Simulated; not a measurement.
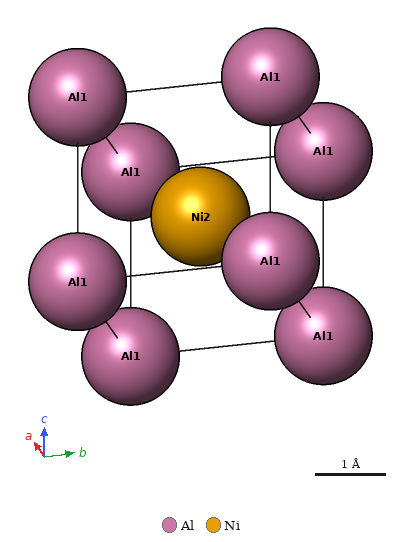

The structure as given in the input (spheres-only view of the cell of the calculation, seen at an oblique angle; atoms are numbered from 1 in the order of the input).

## AlNi: band-structure calculation

The run: band-structure calculation of AlNi (2 atoms in the cell). Method and program: DFT, PBE, PAW with the program's default frozen-core files, scalar-relativistic, spin-polarised.

The structure derives from an entry of the Crystallography Open Database. It belongs to a series of runs on one base structure; here: PAW files in place of LAPW. Figures and captions count atoms from 1; the log counts them from 0 in places.

**Output**
```
Engine: dft, x86_64-unknown-linux-gnu
Pseudopotentials: kind: paw
Pseudopotential: Al, paw, valence charge 3, recommended cutoff 420 eV (normal), Al.paw
Pseudopotential: Ni, paw, valence charge 18, recommended cutoff 420 eV (normal), Ni.paw
Functional definition: PBE
  parameter kappa = 0.804
  parameter beta = 0.06672455060314922
  exchange = pbe_x(kappa = kappa, mu = beta*pi^2/3)
  correlation = pbe_c(beta = beta)
Crystal: 2 atoms, lattice volume = 23.913 Å³
Basis set: ecut = 420 eV, 461 PW (Γ), exchange–correlation on 40×40×40 points (8 copies of the dense FFT grid, shifted against one another)
Bands: 16, of which v1, the nominal top of the filled ones, is band 11 counted from 1 (10 counted from 0)
Symmetry: 48 space group operations
Space group: Pm-3m (ITA 221), of the structure as read, at distance tolerance 2.9e-5 Å
Magnetic group: BNS 221.92 (UNI 1594), of the structure as read, at distance tolerance 2.9e-5 Å
k-points: 120 of 2744
Non-local potential: Al, projectors of the file, l = 0: 2, l = 1: 2, l = 2: 1
Non-local potential: Ni, projectors of the file, l = 0: 3, l = 1: 2, l = 2: 3, l = 3: 1
PAW form: soft (Blöchl's): semilocal exchange-correlation on the pseudo side does not see the compensation charge
PAW one-centre angular grid: Al, 110 points (default); XC on 64 Gauss nodes
PAW one-centre angular grid: Ni, 590 points (default); XC on 64 Gauss nodes
Initial density: superposition of atomic densities (chi_scale 0.1, normalization cell)
Starting moments: Σ|m| = 1.5 μB on 1 of 2 sites
Initial wavefunctions: pseudopotential atomic-orbital guess
Functional: x = pbe(κ = 0.804, μ = 0.2195149727645171), c = pbe(β = 0.06672455060314922)
iter 1 solved again at ethr=2.82e-3 eV; its pass at ethr=3.10e-3 eV (dr2=5.91e-1 eV) is discarded
SCF iter   1: F=—  HF=-6377.405486 eV  |F-HF|=—  |Δ(HF+E_count)|=         —  Δρ=1.37e-1 (↑1.37e-1 ↓8.69e-2)  dr2=5.91e-1  dr2_m=2.68e0  M=0.285 μB ∫|m|=0.349 μB  β_m=0.30  ethr=2.82e-3  ⟨swp⟩=1.0  Hψ=23065  notcnv=0
Mixer restart at iter 1: flushing history
preconditioner: auto → none  [metal: Δε(μ)=0.007 eV  Ē_g=10.313 eV  σ=0.030 eV  W_gap=0.06  n_scr=6 (ndim 8)  ℏωp=27.4 eV  f_vac=0.000  D(μ)=1.47/eV (n_scr^D=18)  sad-step TF]
SCF iter   2: F=—  HF=-6377.293647 eV  |F-HF|=—  |Δ(HF+E_count)|=   1.12e-1  Δρ=1.11e-1 (↑7.26e-2 ↓1.11e-1)  dr2=4.50e-1  dr2_m=1.82e0  M=0.164 μB ∫|m|=0.216 μB  β_m=0.65  ethr=2.82e-3  ⟨swp⟩=2.4  Hψ=6262  notcnv=0
SCF iter   3: F=—  HF=-6378.463327 eV  |F-HF|=—  |Δ(HF+E_count)|=    1.17e0  Δρ=6.66e-2 (↑6.66e-2 ↓1.75e-2)  dr2=3.85e-1  dr2_m=3.72e-1  M=0.104 μB ∫|m|=0.133 μB  β_m=0.78  ethr=2.14e-3  ⟨swp⟩=3.5  Hψ=9650  notcnv=0  defer=262
SCF iter   4: F=—  HF=-6378.539706 eV  |F-HF|=—  |Δ(HF+E_count)|=   7.64e-2  Δρ=1.20e-2 (↑1.20e-2 ↓7.56e-3)  dr2=5.76e-2  dr2_m=1.60e-3  M=-0.001 μB ∫|m|=0.006 μB  β_m=0.84  ethr=1.83e-3  ⟨swp⟩=2.5  Hψ=7184  notcnv=0  defer=265
SCF iter   5: F=—  HF=-6378.528704 eV  |F-HF|=—  |Δ(HF+E_count)|=   1.10e-2  Δρ=4.93e-3 (↑1.27e-3 ↓4.93e-3)  dr2=6.21e-3  dr2_m=7.70e-4  M=0.006 μB ∫|m|=0.009 μB  β_m=0.85  ethr=2.74e-4  ⟨swp⟩=2.0  Hψ=4982  notcnv=0  defer=273
SCF iter   6: F=—  HF=-6378.528413 eV  |F-HF|=—  |Δ(HF+E_count)|=   2.91e-4  Δρ=1.29e-3 (↑1.29e-3 ↓1.80e-4)  dr2=2.53e-4  dr2_m=1.00e-4  M=0.002 μB ∫|m|=0.003 μB  β_m=0.92  ethr=2.96e-5  ⟨swp⟩=2.1  Hψ=5842  notcnv=0  defer=273
SCF iter   7: F=—  HF=-6378.528385 eV  |F-HF|=—  |Δ(HF+E_count)|=   2.79e-5  Δρ=3.85e-4 (↑3.85e-4 ↓5.80e-5)  dr2=1.85e-5  dr2_m=8.71e-6  M=0.001 μB ∫|m|=0.001 μB  β_m=0.95  ethr=1.20e-6  ⟨swp⟩=1.3  Hψ=4311  notcnv=0  defer=273
SCF iter   8: F=—  HF=-6378.528403 eV  |F-HF|=—  |Δ(HF+E_count)|=   1.80e-5  Δρ=4.98e-5 (↑4.98e-5 ↓2.43e-5)  dr2=1.06e-6  dr2_m=4.35e-8  M=0.000 μB ∫|m|=0.000 μB  β_m=0.90  ethr=8.80e-8  ⟨swp⟩=1.6  Hψ=4422  notcnv=0  defer=273
SCF iter   9: F=—  HF=-6378.528403 eV  |F-HF|=—  |Δ(HF+E_count)|=   3.81e-8  Δρ=1.22e-5 (↑1.22e-5 ↓9.69e-6)  dr2=8.21e-8  dr2_m=6.02e-10  M=0.000 μB ∫|m|=0.000 μB  β_m=0.95  ethr=5.05e-9  ⟨swp⟩=1.5  Hψ=4330  notcnv=0  defer=273
SCF iter  10: F=—  HF=-6378.528403 eV  |F-HF|=—  |Δ(HF+E_count)|=   8.62e-9  Δρ=8.23e-7 (↑8.23e-7 ↓3.72e-7)  dr2=2.59e-10  dr2_m=1.82e-11  M=0.000 μB ∫|m|=0.000 μB  β_m=0.98  ethr=3.91e-10  ⟨swp⟩=2.1  Hψ=4851  notcnv=0  defer=273
SCF iter  11: F=-6378.528403 eV  HF=-6378.528403 eV  |F-HF|=3.05e-10  |Δ(HF+E_count)|=  2.27e-11  Δρ=7.21e-7 (↑6.65e-7 ↓7.21e-7)  dr2=3.52e-10  dr2_m=2.86e-13  M=0.000 μB ∫|m|=0.000 μB  ethr=1.24e-12  ⟨swp⟩=8.7  Hψ=20551  notcnv=0
SCF 1 converged in 11 iterations: F = -6378.528403 eV  dr2 = 3.52e-10
  greatest PAW one-centre occupation: 1.001 electrons in one spin orbital (limit 2), on the Ni atom at site 1 (counted from 0), in its partial waves of l = 1
```

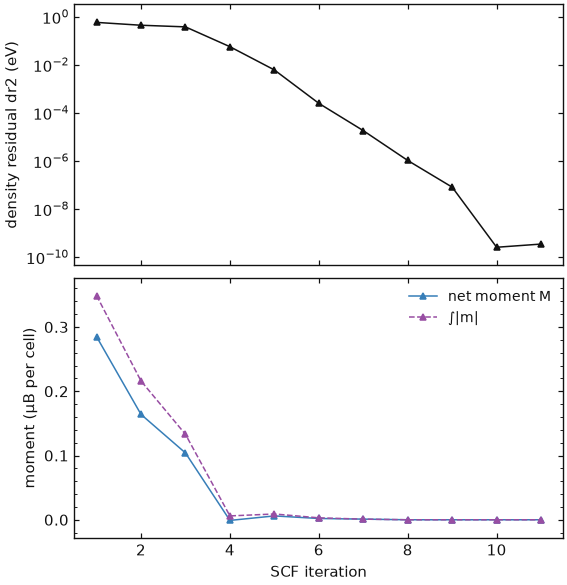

Convergence of the self-consistent field: density residual dr2 and magnetic moment against the SCF iteration. The residual falls almost steadily, with no more than small rises. The net moment goes from 0.3 to 0.0 μB per cell, and ∫|m| falls to zero.

```
WARN: the starting moments were not kept: the SCF closed with an absolute magnetisation of 6.2e-7 μB, where they sum to 1.5 μB in size (1 site). That is at most 0.1 of that sum. Measured as dr2_m measures the in/out step, that magnetisation stands 5.2e-13 eV from none, at or under the dr2_threshold of 1.0e-7 eV: it is no larger than a step whose dr2_m would equal this threshold. The system may hold no moment; this SCF shows only that its start led to no more than that. To try another start: raise the starting moments (crystal.atoms[].spin, magnetization.per_species, magnetization.initial_magnetization, or on a non-collinear deck that types none of these the spinor_matrix: blocks that start its atoms; where the total moment is fixed, keep their sum and leave initial_magnetization as it is; typed ones take the place of any that the run laid by itself, positive ones on a crystal's lanthanoids without a Hubbard term where scf.initial_density.shell_occupations: [] is typed) or, if the notice of its spin-set hold's release reads "site moments contracting" or "site moments show no strong build", lengthen the hold (scf.mixing.spin_hold: { on: { confirm: 4 } }). Each may lead to a state that holds a moment. A second SCF, from the converged charge density, with the starting moments and any scf.initial_density.shell_occupations laid on it anew, would have followed, and was not run: the deck does not ask for one (magnetization.retry_lost_moments is false, the default). To let it run, set magnetization.retry_lost_moments: true and run the deck again, where that key's refused combinations let it; where memory then withholds it, that run's warning says so.
NSCF: frozen V_eff on 57 k-points
SCF converged after 11 iterations
Magnetization: 0.0000 μB (10.5000 up, 10.5000 down)
Absolute magnetization: 0.0000 μB (∫|ρ↑−ρ↓|, with the PAW one-centre terms)
Spin contamination: 0.0000 ħ² per cell (⟨S²⟩ above its minimum at these occupations)
Per-site moments (μB) at R_I (Å): [(1.0014123998789784e-7, 1.0291954151749743), (3.611477845295873e-7, 1.0291954151749743)]
Free energy (F): -6378.528403 eV
Harris-Foulkes:  -6378.528403 eV  (|F-HF|=3.05e-10)
Internal energy: -6378.525159 eV  (E = F + TS)
E sigma→0 (E₀):  -6378.526781 eV
Entropy (-TS):   -0.003244 eV (-1.622 meV/atom)
Fermi energy:    13.954919 eV
--- Per-component energies (eV) ---
  E_band       = -336.227535
  E_kinetic    = 311.050627
  E_local      = -4446.700468  (includes V_loc(G=0)·N_el)
  E_nonlocal   = 647.690018
  E_hartree    = 1913.668716
  E_xc         = -126.292786
  E_vxc        = -140.648698  (∫ρ·V_xc dr)
  E_paw        = -2100.327379  (= ΣΔE_a)
  E_vpaw       = -534.955282  (= ΣTr[D̂ρ^β])
  E_aug_tail   = 0.000487  (compensation charges beyond the density's cutoff)
  E_ewald      = -2577.614375
  E_smearing   = -0.003244  (= −TS)
  E_closure    = 0.000000  (closes the sum)
  Σ components = -6378.528403   (vs F -6378.528403, Δ=0.00e0)
--- Forces (eV/Å), atoms counted from 1 ---
  atom   1  Al    -0.00000000    -0.00000000    -0.00000000
  atom   2  Ni     0.00000000     0.00000000     0.00000000
  max |Σ_I F_I| component: 2.46e-29 eV/Å
--- Stress (GPa, compression-positive) ---
        2.078967       0.000000       0.000000
        0.000000       2.078967       0.000000
        0.000000       0.000000       2.078967
  P = ⅓ Tr σ = 2.0790 GPa (20.790 kbar)
--- PAW observables at the nuclei: V_zz in 10²¹ V/m², potentials from the cell's mean, atoms counted from 1 ---
  atom   1  Al V_zz =    +0.000000   η = 0.0000   by run symmetry: forbidden
            electrostatic potential = -1235.618100 V   contact ρ = 10082.985344 e/Å³   contact ρ_s (e/Å³): all electrons +0.000002, valence +0.000002
  atom   2  Ni V_zz =    -0.000000   η = 0.0000   by run symmetry: forbidden
            electrostatic potential = -3572.829556 V   contact ρ = 130403.949873 e/Å³   contact ρ_s (e/Å³): all electrons -0.000001, valence +0.000000
--- Band table (eV; the first three rows and the last of 240) ---
  k-point 0 ↑: bands = ["-89.3240", "-49.7258", "-49.7258", "-49.7258", "2.8222", "10.7514", "10.7514", "12.4552", "12.4552", "12.4552", "19.4643", "19.4643", "19.4643", "22.0709", "22.0709", "27.6940"]
  k-point 1 ↑: bands = ["-89.3239", "-49.7269", "-49.7257", "-49.7257", "2.9162", "10.7440", "10.7737", "12.4139", "12.4139", "12.4596", "18.4878", "19.5886", "19.5886", "22.0757", "22.9493", "28.0259"]
  k-point 2 ↑: bands = ["-89.3237", "-49.7301", "-49.7255", "-49.7255", "3.1969", "10.6971", "10.8370", "12.3025", "12.3025", "12.4720", "16.8936", "19.9497", "19.9497", "22.0898", "24.2026", "29.0824"]
  k-point 119 ↓: bands = ["-89.3198", "-49.7446", "-49.7446", "-49.7446", "9.8798", "9.8798", "9.8798", "13.0171", "13.0171", "15.9470", "15.9470", "15.9470", "17.6698", "18.4428", "18.4428", "18.4428"]
--- Löwdin populations: 2 sites ---
  site symbol       q [e]    m [muB]
     0     Al      3.2989     0.0000
     1     Ni     17.5199     0.0000
  spilling = 0.008632 (of n_electrons = 21.000000)
--- Bader charges: 2 sites ---
  site symbol  charge [e]  shift [e]    m [muB]
     0     Al      1.7035     0.0001     0.0000
     1     Ni     -1.7035     0.0001     0.0000
  estimated error of the sums over rays = 3.3e-4 e
```

**File bader_charges.tsv**
```
# site	symbol	x_ang	y_ang	z_ang	partial_charge_e	electrons	volume_ang3	relative_density_drop	shared_charge_e	partial_wave_shift_e	spin_moment_mub
# quadrature_error_electrons = 3.3e-4
0	Al	0.0000	0.0000	0.0000	1.70349	11.29651	6.49	-	1.70349	0.00011	0.00000
1	Ni	1.4405	1.4405	1.4405	-1.70349	29.70349	17.43	-	-1.70349	0.00011	0.00000
```

**File populations.tsv**
```
# site	symbol	l	j	q_up	q_dn
# orbitals = lowdin
# n_electrons = 21.000000
# spilling = 0.008632
0	Al	0_3S	-	0.448516	0.448516
0	Al	1_3P	-	1.200917	1.200917
1	Ni	0_3S	-	0.990446	0.990446
1	Ni	0_4S	-	0.261157	0.261157
1	Ni	1_3P	-	2.996404	2.996404
1	Ni	2_3D	-	4.511928	4.511928
```

**File rho_z.tsv**
```
# z_ang	rho[e/angstrom^3]	rho_spin[e/angstrom^3]
# format = dft-planar-average/11
# lattice	2.881000000	0.000000000	0.000000000
# lattice	0.000000000	2.881000000	0.000000000
# lattice	0.000000000	0.000000000	2.881000000
# sites	2
# site	13	0.000000000	0.000000000	0.000000000
# site	28	1.440500000	1.440500000	1.440500000
0.000000	2.029773e-1	3.977411e-8
0.144050	2.071180e-1	3.810859e-8
0.288100	2.196756e-1	3.309616e-8
0.432150	2.435883e-1	2.671968e-8
0.576200	2.841003e-1	2.020767e-8
0.720250	3.675223e-1	1.602621e-8
0.864300	5.576432e-1	1.355866e-8
1.008350	9.703327e-1	1.339449e-8
1.152400	1.712235e0	3.068743e-8
1.296450	2.602399e0	8.785092e-8
1.440500	3.031635e0	1.293258e-7
1.584550	2.602399e0	8.785092e-8
1.728600	1.712235e0	3.068743e-8
1.872650	9.703327e-1	1.339449e-8
2.016700	5.576432e-1	1.355866e-8
2.160750	3.675223e-1	1.602621e-8
2.304800	2.841003e-1	2.020767e-8
2.448850	2.435883e-1	2.671968e-8
2.592900	2.196756e-1	3.309616e-8
2.736950	2.071180e-1	3.810859e-8
```

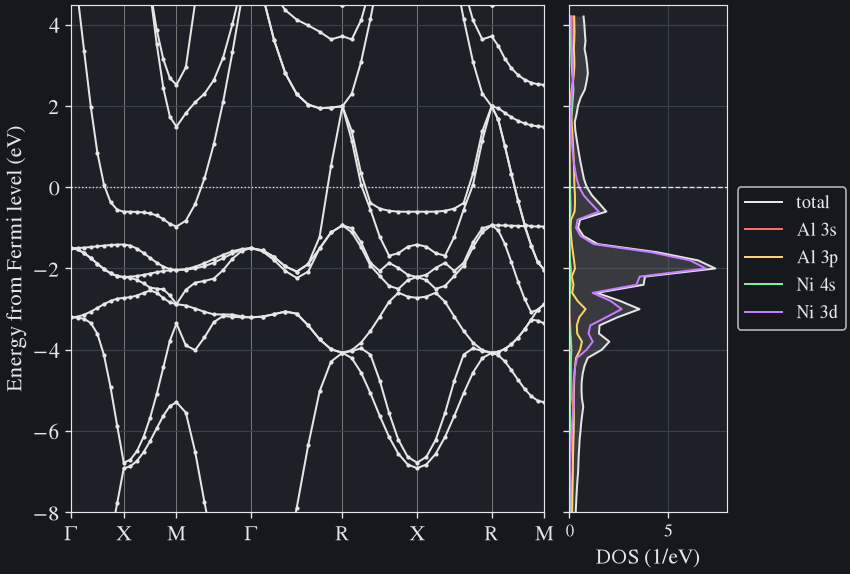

Band structure along Γ–X–M–Γ–R–X–R–M and density of states (projected on Löwdin-orthogonalised atomic shells), with energies from the Fermi level. Bands cross the Fermi level: a metal at this level of theory.

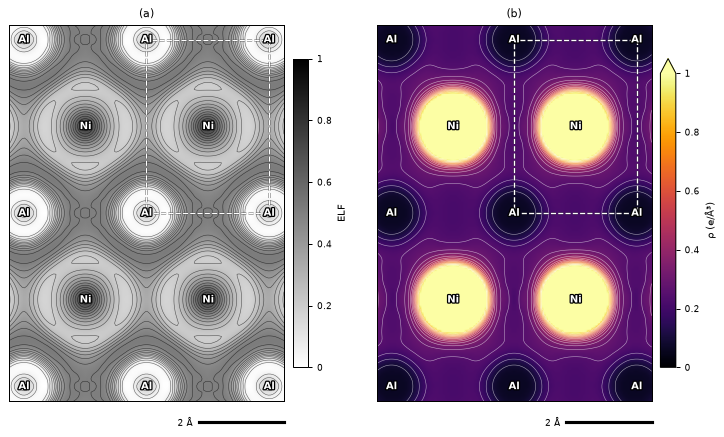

(a) ELF; (b) valence pseudo-density on the (101̄) plane of the conventional cell. The section cuts through Al and Ni sites. Al–Ni (2.50 Å): ρ is about 0.3 e/Å³ halfway; the ELF is about 0.40 at the midpoint (metallic bonding. Away from the nuclei the density in this plane falls to 0.22 e/Å³ at its lowest. The strong features right at Ni lie inside the PAW spheres (semicore, d or f shells) and say nothing about bonding. The fields are those of the smooth PAW valence density.

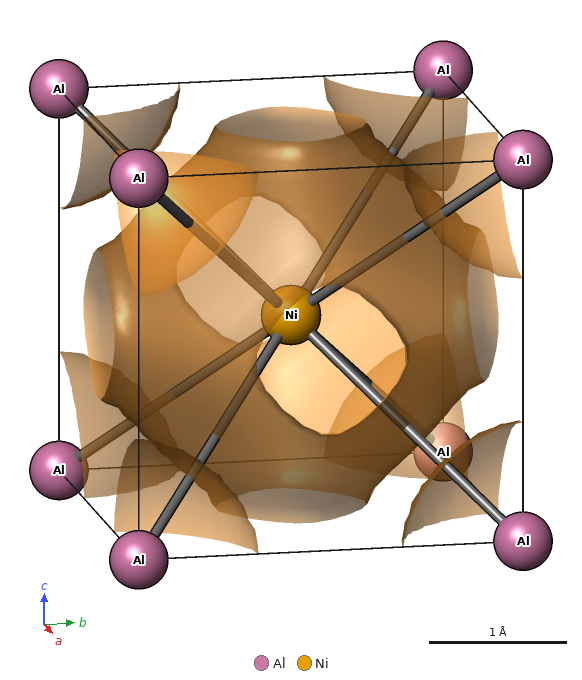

Isosurface of the electron localisation function at 0.4 (orange), seen slightly off an axis. Core shells and regions of very low density are left out. Sticks mark near contacts. The outline is the cell set on symmetry axes. The ELF exceeds this value in one network that runs through the whole crystal, counted in one cell of 2 atoms.

The run was set up as follows.

**Input**
```yaml
crystal:
  lattice:
    - [2.881, 0.0, 0.0]
    - [0.0, 2.881, 0.0]
    - [0.0, 0.0, 2.881]
  atoms:
    - { symbol: Al, position: [0.0, 0.0, 0.0] }
    - { symbol: Ni, position: [0.5, 0.5, 0.5], spin: 1.5 }
magnetization:
  spin_polarized: true
kpoints:
  mp_grid: { grid: [14, 14, 14] }
  band_path:
    path:
      - [0.0, 0.0, 0.0]
      - [0.0, 0.5, 0.0]
      - [0.5, 0.5, 0.0]
      - [0.0, 0.0, 0.0]
      - [0.5, 0.5, 0.5]
      - [0.0, 0.5, 0.0]
      - [0.5, 0.5, 0.5]
      - [0.5, 0.5, 0.0]
    npoints: 8
scf:
  occupations: { method: fermi_dirac, width: 0.03 }
hamiltonian:
  xc: pbe
  pseudopotentials: { kind: paw }
output:
  forces: true
  stress: true
  eigenvalues: true
  efg: { contact_densities: true }
  populations: true
  bader: true
  dos: { projected: true, de: 0.2, e_range: [-14, 8] }
  write_density: true
  write_potential: true
  elf: true
  volumetric_format: npy
```

Launched with:
```bash
dft run input.yaml --threads 1 --pin off --max-ram 3072MiB --backend cpu --events-out ev --progress --plain --runs-dir out
```

**Summary**

```csv
quantity,value
outcome,converged
space group (tolerance 0.01 Å),Pm-3m (221)
electrons treated,21
free energy,−6378.5284 eV
Fermi energy,13.955 eV
net moment of the cell,0.00 μB
integrated absolute moment,0.00 μB
pressure,2.08 GPa
field gradient V_zz (10²¹ V/m²),zero at all sites
electronic character,metal
largest force (length of the vector),under 0.001 eV/Å
hardware,"1 thread of an x86-64 CPU, shared host"
wall time,16 s
peak memory,0.48 GiB
```

**Remarks**

The program warns: starting moments were lost or changed.
